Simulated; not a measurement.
Crystal: SiO2, coordinates from a relaxation with DFT PBE, scalar-relativistic, plane waves, PAW.

```cif
data_structure
_symmetry_space_group_name_H-M 'Fd-3m:1'
_symmetry_Int_Tables_number 227
_cell_length_a 7.4607
_cell_length_b 7.4607
_cell_length_c 7.4607
_cell_angle_alpha 90.000
_cell_angle_beta 90.000
_cell_angle_gamma 90.000
_cell_volume 415.28
loop_
_atom_site_label
_atom_site_type_symbol
_atom_site_symmetry_multiplicity
_atom_site_Wyckoff_symbol
_atom_site_fract_x
_atom_site_fract_y
_atom_site_fract_z
_atom_site_occupancy
Si1 Si 8 b 0.25000 0.25000 0.75000 1
O1 O 16 d 0.87500 0.87500 0.62500 1
```

**What does its first Brillouin zone look like, and which path through it is standard?**

It has a face-centred cubic lattice (cF; extended symbol cF2). The zone is a truncated octahedron in its combinatorial type: 14 faces (6 with 4 edges, 8 with 6 edges), 36 edges, 24 vertices. Path: Γ–X–U | K–Γ–L–W–X.

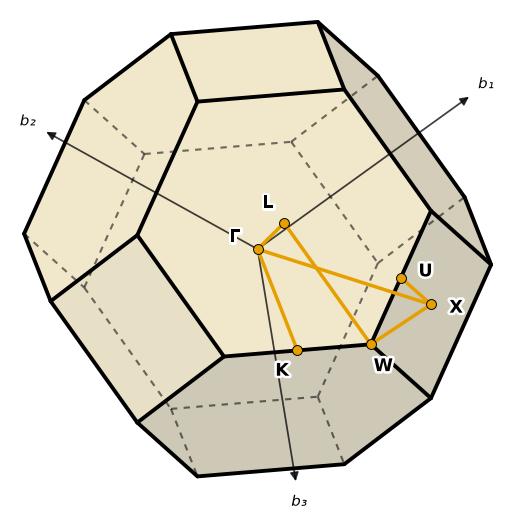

Labels and path follow the convention of Hinuma et al. (2017), as computed by seekpath; the arrows show the directions of the reciprocal primitive vectors b₁, b₂, b₃, in which coordinates are given; lengths include the factor 2π.

```csv
point,k₁,k₂,k₃,length of k (1/Å)
Γ,0,0,0,0.000
X,1/2,0,1/2,0.842
L,1/2,1/2,1/2,0.729
W,1/2,1/4,3/4,0.942
K,3/8,3/8,3/4,0.893
U,5/8,1/4,5/8,0.893
```

Time and hardware: the PBE cell relaxation behind this (6 atoms in its input) took 2.6 s of wall time on 4 threads (processor not recorded). The program was a development build.
